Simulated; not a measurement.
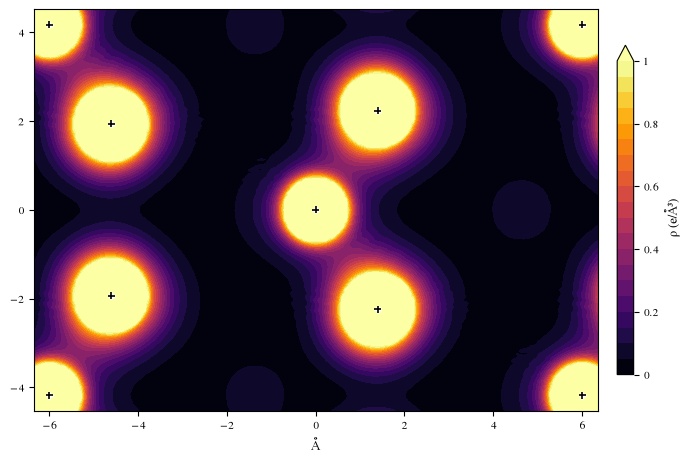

The valence pseudo-density on a plane through atoms (crosses mark nuclei in the plane).

These are results of DFT, r2SCAN+rVV10, plane waves, PAW, not measurements.

Candidates:
A. ZnGa2Te4, a = 5.91 Å, b = 5.91 Å, c = 12.01 Å, α = 90.00°, β = 90.00°, γ = 90.00°. Space group I-42m; a cell that goes back to a database of computed crystals (as listed there, or changed since), not necessarily the ambient phase; started from the MnAl2Te4-121 prototype, which need not be the ambient phase.
B. SrHfN2, a = 4.02 Å, b = 4.02 Å, c = 8.19 Å, α = 90.00°, β = 90.00°, γ = 90.00°. Space group P4/nmm; a cell that goes back to a database of computed crystals (as listed there, or changed since), not necessarily the ambient phase; started from the database structure prototype, which need not be the ambient phase.
C. ZnCd3S4, a = 6.70 Å, b = 6.70 Å, c = 6.70 Å, α = 90.00°, β = 90.00°, γ = 90.00°. Space group I-43m; a cell that goes back to a database of computed crystals (as listed there, or changed since), not necessarily the ambient phase; started from the NbTl3S4-217 prototype, which need not be the ambient phase.

### Which system is this?

Candidate A: ZnGa2Te4 on the (11̄0) plane of the conventional cell, which holds Zn and Te. Zn–Te (2.64 Å): ρ at the midpoint is about 0.42 e/Å³, with its minimum of 0.38 e/Å³ about 1.1 Å from Zn.

Wall times: r2SCAN+rVV10 single point (2 runs, 7 to 8 atoms), 15 to 75 s each; r2SCAN+rVV10 relaxation (8 atoms), 94 s. They ran on 2 threads of AMD EPYC 7R13 (Zen 3). Launch command of the longest: `dft run input.yaml --threads 2 --pin off --max-ram 20275MiB --backend cpu --events-out ev --progress --plain --runs-dir out`. Each time covers all that its run computed. The hosts were shared, and the program was a development build.
